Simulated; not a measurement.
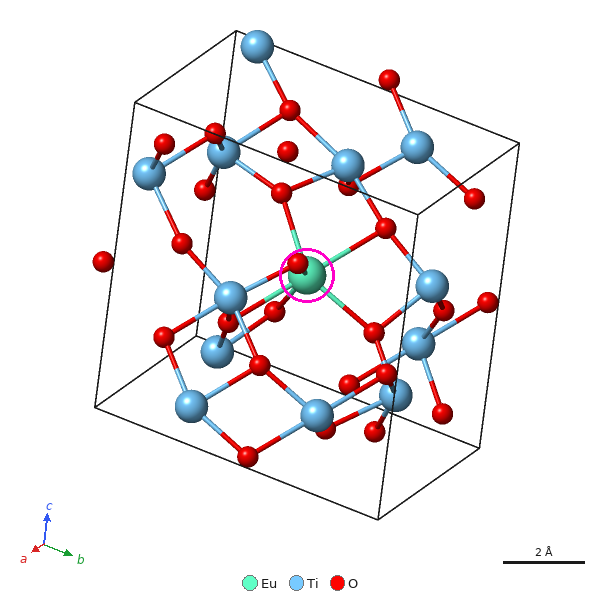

Drawn in the ball-and-stick manner and seen slightly off an axis. The lines enclose the supercell; boundary atoms appear with their images. The host is TiO2, in a cell of 30 sites, and the cell carries a charge of -2. A ring marks the defect's site.

### Which point defect does the cell hold?

Europium on a titanium site (a substitutional impurity). It is bonded to six O at about 2.2 to 2.4 Å. Not all metal-metal contacts are counted.

The atoms were relaxed in the host's cell with DFT PBE+U, scalar-relativistic, plane waves, PAW.

Timing: the PBE+U relaxation behind this (30 atoms in its input) took 9.7 min (wall time) on 8 threads of Arm Neoverse V1, with a peak memory of 3 GiB. The machine was shared, so the time is rough. The program was a development build.
